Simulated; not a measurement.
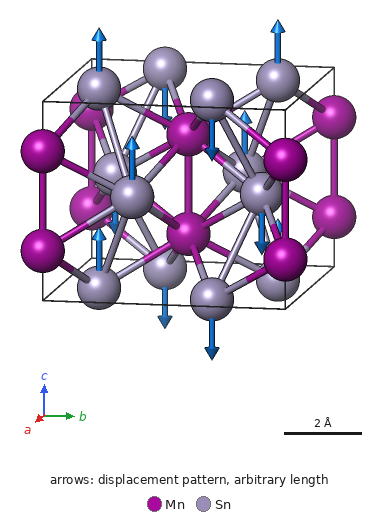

The lowest optical mode of crystalline MnSn2, space group I4/mcm (No. 140), at the zone centre. Displacements are drawn as blue arrows; their common scale and sign are arbitrary. The picture is a ball-and-stick view of the conventional cell (2 times the calculation's cell), seen slightly off an axis. Lengths and directions refer to the drawn axes.

Method: DFT PBEsol, scalar-relativistic, plane waves, PAW.

Input file:
```yaml
crystal:
  lattice:
    - [-3.2530275008, 3.2530275008, 2.6594351704]
    - [3.2530275008, -3.2530275008, 2.6594351704]
    - [3.2530275008, 3.2530275008, -2.6594351704]
  atoms:
    - { symbol: Mn, position: [0.75, 0.75, 0.0], spin: 2.44 }
    - { symbol: Mn, position: [0.25, 0.25, 0.0], spin: 2.44 }
    - { symbol: Sn, position: [0.1644806254, 0.6644806254, 0.8289612508] }
    - { symbol: Sn, position: [0.6644806254, 0.8355193746, 0.5] }
    - { symbol: Sn, position: [0.8355193746, 0.3355193746, 0.1710387492] }
    - { symbol: Sn, position: [0.3355193746, 0.1644806254, 0.5] }
basis:
  ecutwfc: 420
kpoints:
  mp_grid: { grid: [12, 12, 12] }
hamiltonian:
  xc: pbesol
scf:
  occupations: { method: gaussian, width: 0.15 }
output:
  eigenvalues: true
  populations: true
magnetization:
  spin_polarized: true
phonons:
  method: fd
  supercell: [1, 1, 1]
  amplitude: 0.02
  eigenvectors: true
  dielectric: false
```

Launched with:
```bash
dft run input.yaml --threads 2 --pin off --max-ram 5120MiB --backend cpu --events-out ev --progress --plain --runs-dir out
```

Is this crystal at a minimum with respect to the drawn distortion?

Answer. Yes: this softest mode has a real frequency, and so have all others here. That speaks for this wave vector alone: the rest of the zone isn't judged here. This is the B₁u mode at 100 cm⁻¹, the lowest optical level, silent by symmetry (neither infrared- nor Raman-active). The Mn atoms stay at rest; all motion is along c; atoms of one kind move against one another, with no net shift of their sublattice.

Cost: the PBEsol phonon run behind this took 6.9 min (wall time) on 2 threads of AMD EPYC 9R45 (Zen 5), with a peak memory of 4.1 GiB. The host was shared with other jobs. The program was a development build.
